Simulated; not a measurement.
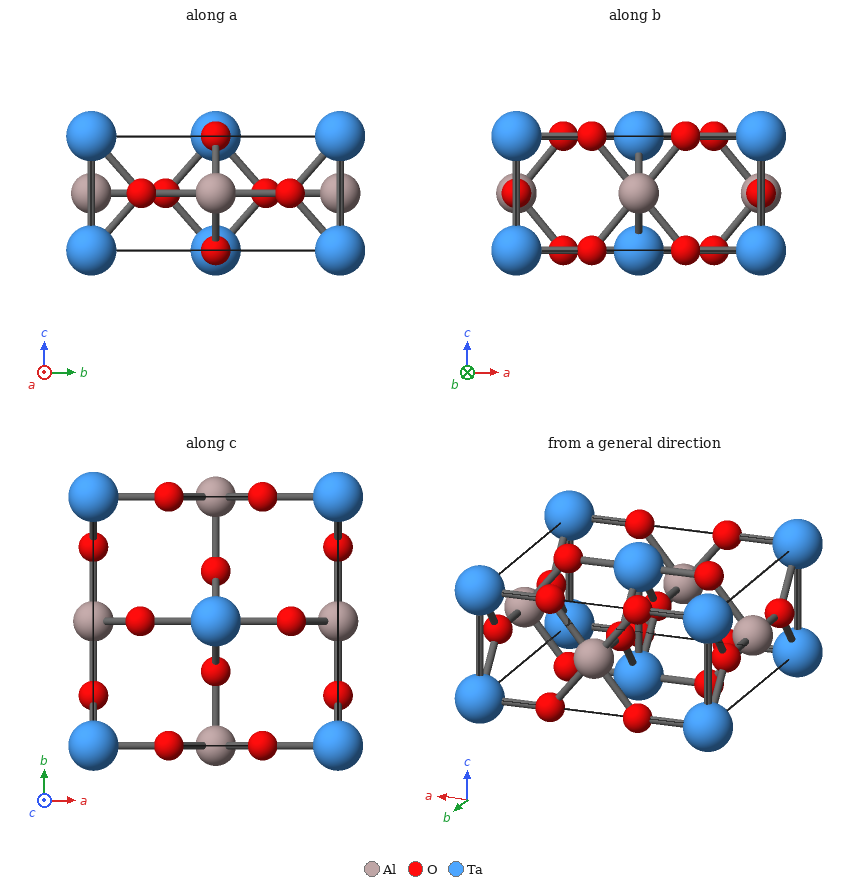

Structure drawing (ball-and-stick), viewed along the a axis, along the b axis, along the c axis and from a general direction. The conventional unit cell is drawn as a box.

The box has a = 6.45 Å, b = 6.56 Å, c = 3.01 Å, α = 90.00°, β = 90.00°, γ = 90.00°.

Work out the formula from the picture.

TaAlO₄. The cell holds 2 Ta, 2 Al, 8 O, counting shared atoms by their share.

To which lattice type does it belong?

Base-centred orthorhombic.

Identify the space group.

Cmmm (No. 65), with Al on 2c, O on 4g, O on 4j and Ta on 2a.

What extended units do the bonds make?

The bonds build a three-dimensional framework.

The structure was taken from a structure listed in the Materials Project. Earlier steps of the study may have refined or changed the cell and positions. It went into a calculation with the program.

At this level of theory the cell isn't at rest (stretched, at -7 GPa), so its distances can differ from those at equilibrium, the more so the softer the solid.

The PBEsol single point behind this (6 atoms in its input) took 2.2 s of wall time on 8 threads of Intel Xeon at 2.5 GHz (Skylake/Cascade Lake), with a peak memory of 0.49 GiB. The host was shared with other jobs. The program was a development build.
